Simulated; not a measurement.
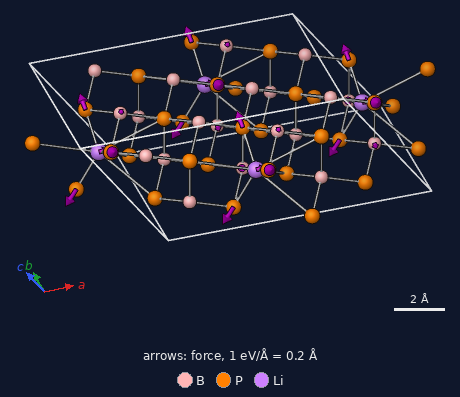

Starting geometry of a defect cell of composition LiB8P8 (cell charge +1) with the computed forces as purple arrows. The picture is a ball-and-stick view of the conventional cell (2 times the calculation's cell) (origin shifted), seen from a free direction. Lengths and directions refer to the drawn axes.

It is an interstitial Li in F-43m BP. The run prepares an end point of a later path (interstitial hop) calculation, from a guessed geometry.

The calculation used an electronic-structure code, DFT LDA, scalar-relativistic, plane waves, PAW.

The input:
```yaml
crystal:
  lattice:
    - [0.0, 4.55, 4.55]
    - [4.55, 0.0, 4.55]
    - [4.55, 4.55, 0.0]
  atoms:
    - { symbol: B, position: [0.0, 0.0, 0.0] }
    - { symbol: P, position: [0.125, 0.125, 0.125] }
    - { symbol: B, position: [0.0, 0.0, 0.5] }
    - { symbol: P, position: [0.125, 0.125, 0.625] }
    - { symbol: B, position: [0.0, 0.5, 0.0] }
    - { symbol: P, position: [0.125, 0.625, 0.125] }
    - { symbol: B, position: [0.0, 0.5, 0.5] }
    - { symbol: P, position: [0.125, 0.625, 0.625] }
    - { symbol: B, position: [0.5, 0.0, 0.0] }
    - { symbol: P, position: [0.625, 0.125, 0.125] }
    - { symbol: B, position: [0.5, 0.0, 0.5] }
    - { symbol: P, position: [0.625, 0.125, 0.625] }
    - { symbol: B, position: [0.5, 0.5, 0.0] }
    - { symbol: P, position: [0.625, 0.625, 0.125] }
    - { symbol: B, position: [0.5, 0.5, 0.5] }
    - { symbol: P, position: [0.625, 0.625, 0.625] }
    - { symbol: Li, position: [0.3147446, 0.3086363, 0.822399] }
total_charge: 1
basis:
  ecutwfc: 420.0
kpoints:
  mp_grid: { grid: [3, 3, 3] }
hamiltonian:
  xc: lda
scf:
  occupations: { method: gaussian, width: 0.02 }
  lower_state_search: "off"
relax:
  f_tol: 0.03
  max_steps: 60
  adjacent_minimum: "off"
output:
  write_density: true
  write_potential: true
  elf: true
  volumetric_format: npy
```

Command:
```bash
dft run input.yaml --threads 2 --pin off --max-ram 5120MiB --backend cpu --events-out ev --progress --plain --runs-dir out
```

**What follows when this structure is relaxed?**

It isn't relaxed: the largest force vector, on P2, is 4.53 eV/Å. The final displacements follow the starting forces only in part (cosine between the two patterns 0.31). The atom that moves furthest is Li17 (0.89 Å along [1 0 −1]). By element the largest moves are Li 0.89 Å, P 0.09 Å, B 0.08 Å. The lattice vectors keep their values. Near-neighbour distances that change, for instance: P4–Li17 2.999 → 3.938 Å, B13–Li17 2.912 → 2.007 Å, P16–Li17 2.947 → 2.316 Å, P6–Li17 2.920 → 2.316 Å. Bond angles that change, for instance: P8–Li17–P10 140.0° → 179.9°, P6–Li17–P12 140.7° → 179.9°, P2–Li17–P12 118.0° → 90.1°. Over 6 accepted moves (7 points after the start) the energy falls by 2.356 eV per cell of the calculation. The largest force component goes from 4.2 to 0.005 eV/Å. 1 step only repeated the SCF at the same geometry. Cost: 52 s on 2 threads of Arm Neoverse V1 (shared host), peak memory 0.49 GiB.

Limits of the set-up: the periodic images lie only 6.4 Å apart, so the values are limited by the cell's size; the cell is charged, on a uniform background, and energies carry no finite-size correction.
